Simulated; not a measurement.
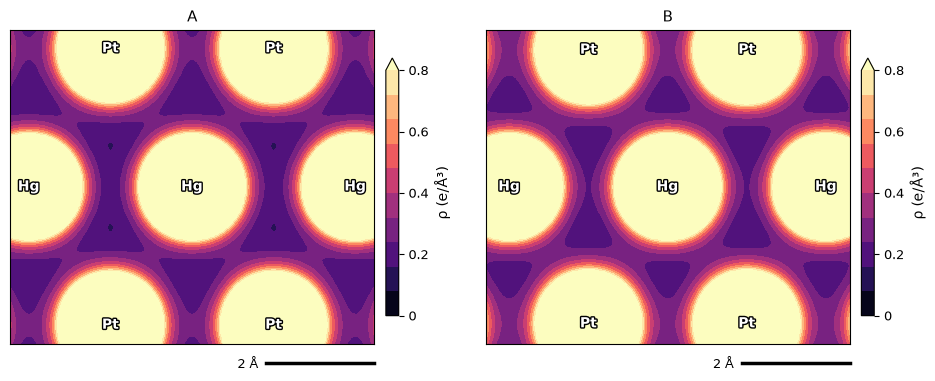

HgPt. The valence pseudo-density of two cells that differ in size and shape, on the (011) plane of each (indices in the axes of the calculation cell), at one length scale and on one colour scale: A has 19.0 Å³ an atom and B 17.9.

The calculation used an electronic-structure code, DFT PBE, scalar-relativistic, plane waves, PAW.

In a PAW calculation such maps are meaningful between the atoms, not at the nuclei.

The larger cell:

```
CELL_PARAMETERS angstrom
3.03045 0.00000 0.00000
0.00000 3.03045 0.00000
0.00000 0.00000 4.14320
ATOMIC_POSITIONS crystal
Hg 0.00000 0.00000 0.00000
Pt 0.50000 0.50000 0.50000
```

The smaller cell: a = 2.939 Å, b = 2.939 Å, c = 4.143 Å, α = 90.00°, β = 90.00°, γ = 90.00°.

What does the compression do to the bonding and the properties?

Answer. From the larger cell to the smaller, the shortest Pt–Pt contact goes from 3.03 to 2.94 Å, and the density at its midpoint from 0.25 to 0.29 e/Å³; Hg–Hg goes from 3.03 to 2.94 Å, and the density at its midpoint from 0.21 to 0.23 e/Å³; Hg–Pt goes from 2.98 to 2.93 Å, and the density at its midpoint from 0.25 to 0.27 e/Å³; the pressure goes from −6 to 1.5 GPa.

Cost: of two timed runs behind this (PBE single point; inputs of 2 atoms), the shorter needed 19 s of wall time and the longer 22 s, on one thread of Arm Neoverse N1. Launch command: `dft run input.yaml --threads 1 --pin off --max-ram 2048MiB --backend cpu --events-out ev --progress --plain --runs-dir out`. The hosts were shared, and the program was a development build.
